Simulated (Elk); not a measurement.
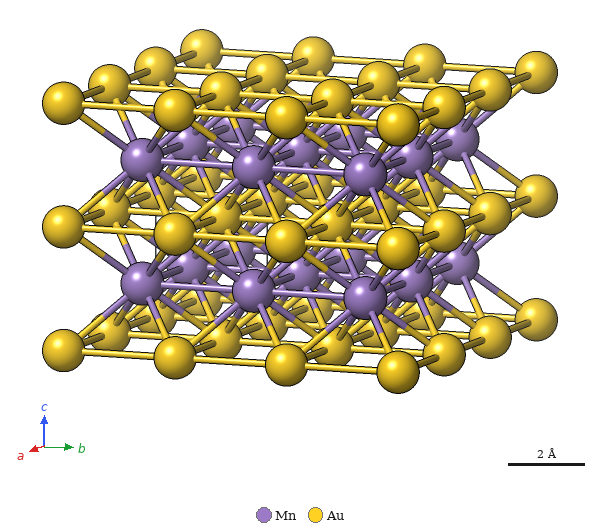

The structure (ball-and-stick view of the cell of the calculation, repeated 3 × 3 × 2, seen slightly off an axis).

Run report: MnAu, single-point calculation (part 1 of 2)

The run: single-point calculation of MnAu (P4/mmm, 2 atoms in the cell). Method and program: DFT, LDA (Perdew-Wang), all-electron APW+lo, Dirac cores, scalar-relativistic bands, spin-polarised (Elk 11.2.3 (patched build)).

The structure derives from a Materials Project entry. It belongs to a series of runs on one base structure; here: magnetic structure factors without spin-orbit coupling, Elk.

### Input file (elk.in)
```
tasks
  0
  195
  196

xctype
  3

rgkmax
  7.5

gmaxvr
  14.0

lmaxapw
  9

lmaxo
  7

lmaxi
  2

nrmtscf
  1.5

nempty
  14

epspot
  1e-06

epsengy
  1e-05

maxscl
  160

lradstp
  4

swidth
  0.0011025

hmaxvr
  7.0

reducebf
  0.5

spinpol
  .true.

sppath
  './'

avec
  6.02581693675 0.00000000000 0.00000000000
  0.00000000000 6.02581693675 0.00000000000
  0.00000000000 0.00000000000 6.25473458003

atoms
  2
  'Mn.in'
  1
  0.500000000000 0.500000000000 0.500000000000   0.00000 0.00000 -0.50000
  'Au.in'
  1
  0.000000000000 0.000000000000 0.000000000000   0.00000 0.00000 0.00000

ngridk
  9 9 9
```

Launch command:
```bash
OMP_NUM_THREADS=2 elk
```

### Standard output
```
┌─────────────────────────────────┐
│ Elk code version 11.2.3 started │
└─────────────────────────────────┘

┌──────────────────┐
│ Current task : 0 │
└──────────────────┘

Info(findsymcrys): atomic basis shift (lattice) :
  0.5000000000      0.5000000000      0.5000000000
See GEOMETRY.OUT for new atomic positions

Warning(gndstate): core states of species 2 leak from the muffin-tin :   0.2553924198E-03

┌────────────────────┐
│ Current task : 195 │
└────────────────────┘

Info(sfacrho): density structure factors written to SFACRHO.OUT

 Energy window :   -1100000.000       1100000.000

┌────────────────────┐
│ Current task : 196 │
└────────────────────┘

Info(sfacmag): magnetic structure factors written to SFACMAG_j.OUT
 for magnetic components j =  1
 (this corresponds to the z-component of the magnetisation)

 Energy window :   -1100000.000       1100000.000

┌──────────────────┐
│ Elk code stopped │
└──────────────────┘
```

### INFO.OUT (set-up, first and last loops)
```
┌─────────────────────────┐
│ Elk code version 11.2.3 │
└─────────────────────────┘

All units are atomic (Hartree, Bohr, etc.)

┌─────────────────────────────────────────────────┐
│ Ground-state run starting from atomic densities │
└─────────────────────────────────────────────────┘

Lattice vectors :
   6.025816937       0.000000000       0.000000000
   0.000000000       6.025816937       0.000000000
   0.000000000       0.000000000       6.254734580

Reciprocal lattice vectors :
   1.042710951       0.000000000       0.000000000
   0.000000000       1.042710951       0.000000000
   0.000000000       0.000000000       1.004548671

Unit cell volume      :    227.1123508
Brillouin zone volume :    1.092191651

Muffin-tin inner radius fraction :   0.1000000000E-01

Nuclei treated as point charges

Species : 1 (Mn)
 parameters loaded from : Mn.in
 name : manganese
 nuclear charge    :   -25.00000000
 electronic charge :    25.00000000
 atomic mass :    100145.9370
 muffin-tin radius :    2.250000000
 number of radial points in muffin-tin :    749
 inner part over the whole radius :   0.9998086152E-02
 number on inner part of muffin-tin    :    533
 approximate nuclear radius :   0.7074591925E-04
 number of mesh points to nuclear radius :    263
 atomic positions (lattice), magnetic fields (Cartesian) :
  1 :   0.00000000  0.00000000  0.00000000    0.00000000  0.00000000 -0.50000000

Species : 2 (Au)
 parameters loaded from : Au.in
 name : gold
 nuclear charge    :   -79.00000000
 electronic charge :    79.00000000
 atomic mass :    359048.0562
 muffin-tin radius :    2.620000000
 number of radial points in muffin-tin :   1049
 inner part over the whole radius :   0.9597143737E-02
 number on inner part of muffin-tin    :    757
 approximate nuclear radius :   0.1033733540E-03
 number of mesh points to nuclear radius :    412
 atomic positions (lattice), magnetic fields (Cartesian) :
  1 :   0.50000000  0.50000000  0.50000000    0.00000000  0.00000000  0.00000000

Total number of atoms per unit cell :    2
Total muffin-tin volume :    123.0471909
 ratio of muffin-tin to unit cell volume :   0.5417899576

Spin treatment :
 spin-polarised
 global magnetic field (Cartesian) :    0.000000000       0.000000000       0.000000000
 collinear magnetisation in z-direction

Number of Bravais lattice symmetries :   16
Number of crystal symmetries         :   16
Crystal has inversion symmetry
Real symmetric eigensolver will be used

k-point grid :      9     9     9
k-point offset :    0.000000000       0.000000000       0.000000000
k-point set is reduced with full crystal symmetry group
Total number of k-points :       75

Muffin-tin radius times maximum |G+k| :    7.500000000
 using average radius
Maximum |G+k| for APW functions       :    3.080082136
Maximum (1/2)|G+k|²                   :    4.743452981
Maximum |G| for potential and density :    14.00000000
Constant for pseudocharge density :    9
 order of it for each species :   16  16
 order of it for pair densities of each species (exact exchange by exxq0 0: 17) :    9  13
Radial integration step length :    4

G-vector grid sizes :     27    27    28
Number of G-vectors :    10507

Maximum angular momentum used for
 APW functions            :    9
 outer part of muffin-tin :    7
 inner part of muffin-tin :    2

Total nuclear charge    :   -104.0000000
Total core charge       :    58.00000000
Total valence charge    :    46.00000000
Total excess charge     :    0.000000000
Total electronic charge :    104.0000000

Effective Wigner radius, rₛ :   0.8048339134

Number of empty states         :     28
Total number of valence states :    104
Total number of core states    :     58

Third-order local-orbitals added for an l without core states : T
Total number of local-orbitals :     61

Exchange-correlation functional :      3     0     0
 Perdew-Wang/Ceperley-Alder, Phys. Rev. B 45, 13244 (1992)
 gradient requirement :    0
 local density approximation (LDA)

Smearing type :    3
 Fermi-Dirac
Smearing width :   0.1102500000E-02
Effective electronic temperature (K) :    348.1419648

Mixing type :    3
 Broyden mixing, J. Phys. A: Math. Gen. 17, L317 (1984)

Kohn-Sham potential initialised from atomic data

┌──────────────────────────────┐
│ Self-consistent loop started │
└──────────────────────────────┘

┌─────────────────┐
│ Loop number : 1 │
└─────────────────┘

Energies :
 Fermi                       :     0.13133085303884
 sum of occupied eigenvalues :     -12389.467008830
 electron kinetic            :      23027.859768836
 core electron kinetic       :      22033.420333087
 Coulomb                     :     -42816.788697722
 Coulomb potential           :     -34911.578771319
 nuclear-nuclear             :     -1855.7348696436
 electron-nuclear            :     -47052.793011536
 Hartree                     :      6091.7391834577
 Madelung                    :     -25360.999312062
 xc potential                :     -505.60823401201
 xc effective B-field        :    -0.15205993183750
 external B-field            :      0.0000000000000
 exchange                    :     -394.23974415913
 correlation                 :     -10.375184305909
 electron entropic           :    -0.42530134158571E-03
 total energy                :     -20193.544282652
 (external B-field energy excluded from total)

Charges :
 core                        :    58.00000000
 valence                     :    46.00000000
 interstitial                :    3.061557325
 muffin-tins (core leakage)
  species : 1 (Mn)
   atom 1                    :    24.29022417     ( -0.7578051395E-06)
  species : 2 (Au)
   atom 1                    :    76.64821851     (  0.2870970141E-03)
 total in muffin-tins        :    100.9384427
 total calculated charge     :    103.9991887
 total charge                :    104.0000000
 error                       :   0.8112580207E-03

Moments :
 interstitial                :   0.6046401826E-01
 muffin-tins
  species : 1 (Mn)
   atom 1                    :    2.905620009
  species : 2 (Au)
   atom 1                    :   0.3571578401
 total in muffin-tins        :    3.262777849
 total moment                :    3.323241867

┌─────────────────┐
│ Loop number : 2 │
└─────────────────┘

Energies :
 Fermi                       :     0.13450910144873
 sum of occupied eigenvalues :     -12389.740527333
 electron kinetic            :      23028.539430207
 core electron kinetic       :      22033.632767780
 Coulomb                     :     -42817.558843807
 Coulomb potential           :     -34909.208947148
 nuclear-nuclear             :     -1855.7348696436
 electron-nuclear            :     -47056.756132622
 Hartree                     :      6094.9321584586
 Madelung                    :     -25362.954370233
 xc potential                :     -508.92635792180
 xc effective B-field        :    -0.15880326172442
 external B-field            :      0.0000000000000
 exchange                    :     -394.24749919626
 correlation                 :     -10.374390712455
 electron entropic           :    -0.38828525557950E-03
 total energy                :     -20193.641691794
 (external B-field energy excluded from total)

Charges :
 core                        :    58.00000000
 valence                     :    46.00000000
 interstitial                :    3.051902604
 muffin-tins (core leakage)
  species : 1 (Mn)
   atom 1                    :    24.16862107     ( -0.7578051537E-06)
  species : 2 (Au)
   atom 1                    :    76.77947632     (  0.2854975261E-03)
 total in muffin-tins        :    100.9480974
 total calculated charge     :    103.9991977
 total charge                :    104.0000000
 error                       :   0.8022883577E-03

Moments :
 interstitial                :   0.6557016474E-01
 muffin-tins
  species : 1 (Mn)
   atom 1                    :    2.973743660
  species : 2 (Au)
   atom 1                    :   0.2949791380
 total in muffin-tins        :    3.268722798
 total moment                :    3.334292963

RMS change in Kohn-Sham potential (target) :   0.4870637138     (  0.1000000000E-05)
Absolute change in total energy (target)   :   0.9740914211E-01 (  0.1000000000E-04)

[... loops left out ...]

┌──────────────────┐
│ Loop number : 21 │
└──────────────────┘

Energies :
 Fermi                       :     0.28702478055474
 sum of occupied eigenvalues :     -12384.111525214
 electron kinetic            :      23039.602772217
 core electron kinetic       :      22034.928022760
 Coulomb                     :     -42828.468528450
 Coulomb potential           :     -34886.175385443
 nuclear-nuclear             :     -1855.7348696436
 electron-nuclear            :     -47102.053736887
 Hartree                     :      6129.3200780809
 Madelung                    :     -25385.380835728
 xc potential                :     -537.27807208369
 xc effective B-field        :    -0.26083956010568
 external B-field            :      0.0000000000000
 exchange                    :     -394.67351983467
 correlation                 :     -10.372457568717
 electron entropic           :    -0.17705969646289E-03
 total energy                :     -20193.911910696
 (external B-field energy excluded from total)

Charges :
 core                        :    58.00000000
 valence                     :    46.00000000
 interstitial                :    2.857867735
 muffin-tins (core leakage)
  species : 1 (Mn)
   atom 1                    :    23.30096962     ( -0.7578058412E-06)
  species : 2 (Au)
   atom 1                    :    77.84116265     (  0.2553924285E-03)
 total in muffin-tins        :    101.1421323
 total calculated charge     :    103.9992828
 total charge                :    104.0000000
 error                       :   0.7172254510E-03
```

Timing: the Elk run behind this (2 atoms in its input) needed 74 s of wall time on 2 threads of Arm Neoverse V2. The host was shared, so the time is rough.
